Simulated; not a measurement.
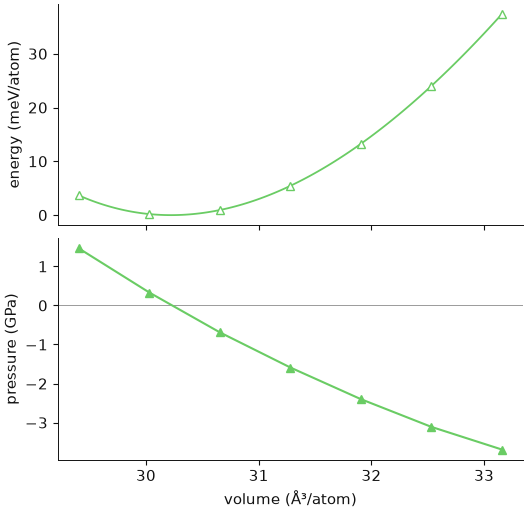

The plot gives the computed energy and pressure against volume for SnTe, space group Fm-3m (No. 225).

Cell as given: a = 4.456 Å, b = 4.456 Å, c = 4.456 Å, α = 60.00°, β = 60.00°, γ = 60.00°; 2 atoms.

Method: plane-wave DFT, no spin polarisation; energies at scaled volumes of the given cell, shape and fractions fixed, counted from the fit's minimum, third-order Birch-Murnaghan fit. Level: PBEsol with D4.

```json
{"setting": "k mesh", "value": "7×7×7"}
{"setting": "occupations", "value": "Fermi–Dirac"}
{"setting": "smearing width", "value": "0.05 eV"}
{"setting": "potentials", "value": "built-in PAW"}
{"setting": "wave cutoff", "value": "420 eV"}
{"setting": "density cutoff", "value": "1680 eV"}
```

Give the values behind the plot as a table.

```
volume (Å³/atom)  energy (meV/atom)  pressure (GPa)
           29.40               3.65            1.46
           30.03               0.21            0.33
           30.66               0.95           -0.69
           31.28               5.44           -1.59
           31.91              13.26           -2.40
           32.53              24.04           -3.11
           33.16              37.37           -3.69
```

Cost: the PBEsol+D4 equation of state behind this (2 atoms in its input) took 7.4 s (wall time) on 2 threads of Arm Neoverse V2. The host was shared with other jobs. The program was a development build.
